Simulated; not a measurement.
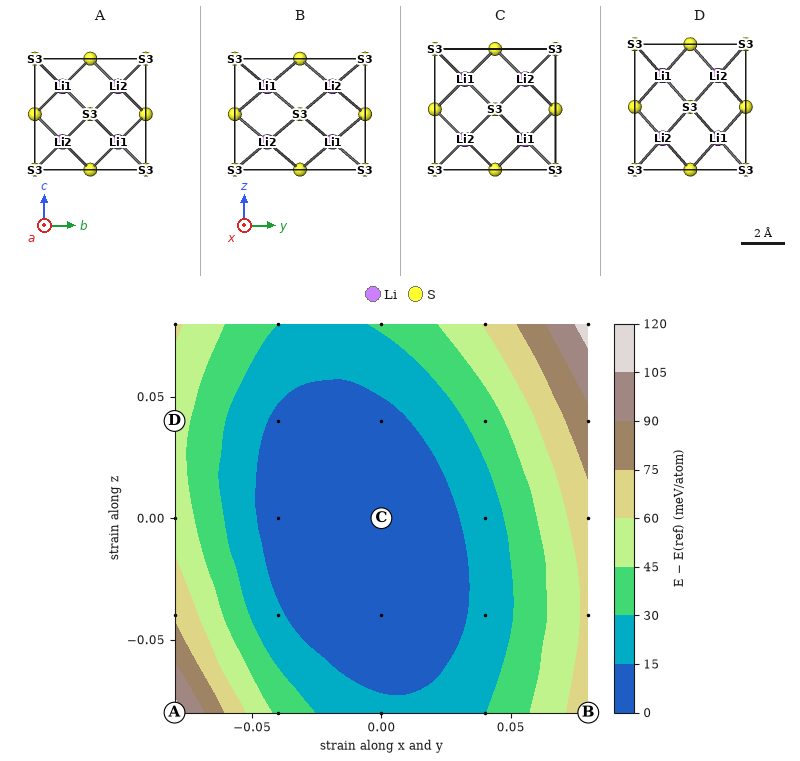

A scan of solid Li2S (Fm-3m): the cell is strained equally along x and y and separately along z, with the atoms kept at their fractional coordinates. x, y and z are the Cartesian axes of the input. The map is interpolated between the computed points (dots). The lettered frames are marked on it. The picture is a ball-and-stick view of the conventional cell (4 times the calculation's cell), seen along the a axis. Lengths and directions refer to the drawn axes.

The calculation used an electronic-structure code, DFT PBEsol, scalar-relativistic, plane waves, PAW. (plane-wave cutoff 420 eV; k-point mesh 8 × 8 × 8; occupations gaussian; smearing width 0.05 eV; no spin polarisation). Energies (free energies at the smearing named) are counted from the cell as listed in its source, which wasn't relaxed.

Question: What does the map show?

Answer: In pairs of (strain along x and y; strain along z): the lowest computed point lies at (0.000, 0.000) (0.0 meV/atom), the highest at (0.080, 0.080) (111.6 meV/atom). The valley is tilted: raising the in-plane strain is made harder by raising the strain along z. Over the ranges scanned the energy rises more along the first axis, the in-plane strain. The pressure runs from −6.6 GPa at (0.080, 0.080) to 14.4 GPa at (−0.080, −0.080). The frames lie at A (−0.080, −0.080): 110.7 meV/atom, B (0.080, −0.080): 68.6 meV/atom, C (0.000, 0.000): 0.0 meV/atom, D (−0.080, 0.040): 51.0 meV/atom.

Run times: 25 of the runs behind this (PBEsol single point; inputs of 3 atoms) needed 0.52 to 1.1 s of wall time each (median 0.87 s), on one thread (processor not recorded). The program was a development build.
